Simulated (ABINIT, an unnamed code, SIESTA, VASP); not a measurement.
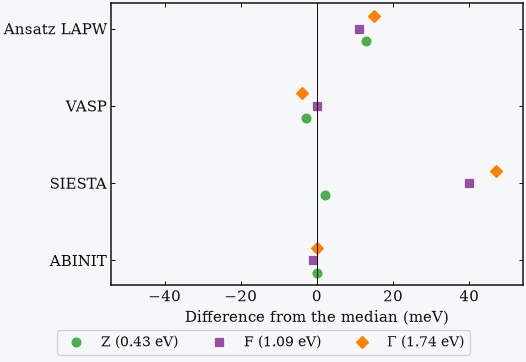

Lowest conduction level at each named k point, counted from the valence-band top at Z, for InSe, space group P1 (No. 1), 4 atoms in the cell, atoms moved at random, drawn with an rms of 0.05 Å; a = 8.75 Å, b = 8.75 Å, c = 8.75 Å, α = 26.43°, β = 26.43°, γ = 26.43°. Four programs ran PBEsol (no spin polarisation, no spin-orbit coupling) on the same cell and 8×8×8 k mesh. The plot shows each result less the median of the plane-wave and all-electron runs, which the legend gives. In reduced coordinates of the cell that was run, Z is (0.5, 0.5, 0.5) and F is (0.5, 0.5, 0).

Q: How well do the programs agree?

A: The plane-wave and all-electron programs (VASP, unnamed-code LAPW and ABINIT) agree within 20 meV at these points. SIESTA departs by up to +47 meV (at Γ).

| program | kind | valence electrons | Z (eV) | F (eV) | Γ (eV) |
| --- | --- | --- | --- | --- | --- |
| ABINIT | plane waves | 38 | 0.430 | 1.094 | 1.740 |
| SIESTA | local basis | 58 | 0.432 | 1.135 | 1.787 |
| VASP | plane waves | 38 | 0.427 | 1.095 | 1.736 |
| unnamed-code LAPW | all-electron | – | 0.443 | 1.106 | 1.755 |

Settings. JTH PAW PBE v2.0, 599 eV cutoff, Fermi-Dirac smearing of 0.05 eV (ABINIT). PseudoDojo 0.4 standard (PBEsol files), Fermi-Dirac smearing of 0.05 eV (SIESTA). VASP PAW PBE potentials, release 64 (In_d, Se), 520 eV cutoff, Fermi-Dirac smearing of 0.05 eV (VASP). all-electron LAPW, Fermi-Dirac smearing of 0.05 eV (unnamed code).

Spin-orbit coupling is left out, which matters for In and Se. LDA, GGA and most meta-GGA functionals understate gaps. VASP and ABINIT: the PAW data sets were made with another functional. SIESTA: the basis of atomic orbitals isn't converged, which shifts gaps and empty levels.

How long it took:

- VASP: on 1 core of an Intel Xeon 6975P-C (Granite Rapids), started by `mpirun -np 1 vasp_std > vasp.out`.
- unnamed code: 7.3 min of wall time on 2 threads of an Arm Neoverse V2, started by `dft run input.yaml --threads 2 --pin off --max-ram 8192MiB --backend cpu --events-out ev --progress --plain --runs-dir out`.
- ABINIT: on 1 thread of an Arm Neoverse V2, started by `abinit run.abi > log 2>&1`.
- SIESTA: on 1 thread of an Arm Neoverse V2, started by `siesta < InSe.fdf > InSe.out 2>&1`.

Each time is that of a single run on a shared host, so it is rough. A run may also have computed things that aren't shown. The unnamed code was a development build.
